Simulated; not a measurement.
System: SiO₂, space group R32 (No. 155).

Input file:
```
crystal:
  lattice:
    - [3.9619877095, 2.2874546706, 2.6065188593]
    - [-3.9619877095, 2.2874546706, 2.6065188593]
    - [0.0, -4.5749093412, 2.6065188593]
  atoms:
    - { symbol: Si, position: [0.7153624008, 0.2846375992, 0.5] }
    - { symbol: Si, position: [0.5, 0.7153624008, 0.2846375992] }
    - { symbol: Si, position: [0.2846375992, 0.5, 0.7153624008] }
    - { symbol: O, position: [0.3090247473, 0.6909752527, 0.5] }
    - { symbol: O, position: [0.5, 0.3090247473, 0.6909752527] }
    - { symbol: O, position: [0.6909752527, 0.5, 0.3090247473] }
    - { symbol: O, position: [0.0, 0.3334793844, 0.6665206156] }
    - { symbol: O, position: [0.6665206156, 0.0, 0.3334793844] }
    - { symbol: O, position: [0.3334793844, 0.6665206156, 0.0] }
basis:
  ecutwfc: 420
kpoints:
  mp_grid: { grid: [6, 6, 6] }
hamiltonian:
  xc: lda
scf:
  occupations: { method: fixed }
output:
  eigenvalues: true
phonons:
  method: dfpt
  dielectric: true
  rigid_motions: translations
  eigenvectors: true
```

Run as:
```bash
dft run input.yaml --threads 4 --pin off --max-ram 12288MiB --backend cpu --events-out ev --progress --plain --runs-dir out
```

Calculation: harmonic phonon frequencies at the zone centre with atoms at rest in the given cell, without the long-range term of polar modes, the three translations left out, imaginary frequencies are negative; plane waves with PAW datasets, Γ-centred k mesh. Level: LDA, no spin polarisation.

```json
{"setting": "wave cutoff", "value": "420 eV"}
{"setting": "k mesh", "value": "6×6×6"}
{"setting": "occupations", "value": "fixed"}
{"setting": "pressure", "value": "0 GPa"}
{"setting": "phonon method", "value": "linear response"}
```

What does the calculation give for the zone-centre optical phonon frequencies (the three acoustic modes are left out)?

No frequency is imaginary, so the structure is stable to these displacements (zone-boundary modes weren't tested here). The highest mode lies at 1159.5 cm⁻¹ (without the field of polar modes).

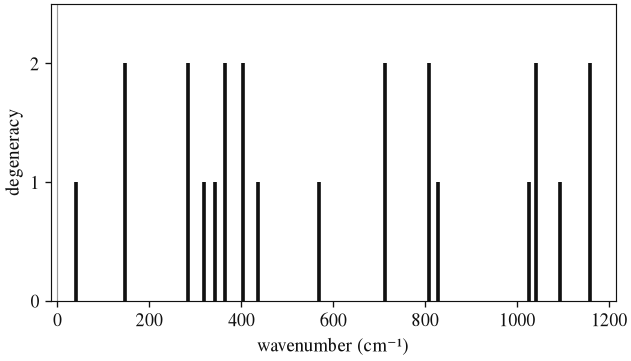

The LDA phonon run behind this took 98 s on 4 threads of virtual AMD Turin (Zen 5), with a peak memory of 2.1 GiB. The host was shared, and the program was a development build.
